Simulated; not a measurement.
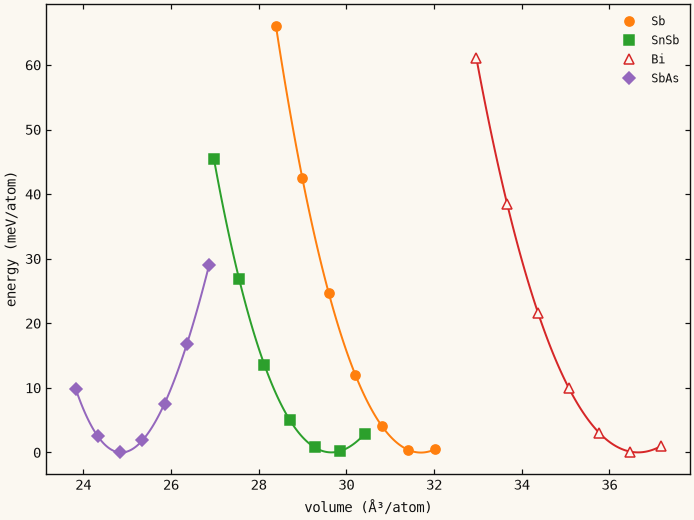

The picture above shows the energy against volume, with one curve for each compound, for Bi, Sb, SbAs and SnSb (all in space group R-3m (No. 166)).

Calculation: all-electron LAPW DFT, no spin polarisation; energies at scaled volumes of the given cell, shape and fractions fixed, counted from the fit's minimum, third-order Birch-Murnaghan fit. Level: PBE.

occupations Fermi–Dirac; smearing width 0.05 eV; potentials all electron LAPW, scalar relativistic.

Settings that differ: Sb: k mesh 8×8×8; SnSb: k mesh 8×8×8; Bi: k mesh 7×7×7; SbAs: k mesh 8×8×8.

Order the curves by fitted equilibrium volume, smallest first.

Answer. SbAs 24.868, SnSb 29.658, Sb 31.700, Bi 36.652 Å³/atom.

Caveats: spin-orbit coupling left out, heavy elements (Bi); the atomic fractions, and in a volume scan the shape, are frozen while scaling, which makes layered, chain and framework solids too stiff.

Cost: 4 timed runs behind this (PBE equation of state; inputs of 2 atoms) took 88 s to 2.7 min of wall time each, on one thread of various Arm Neoverse and Intel Xeon processors. The hosts were shared, and the program was a development build.
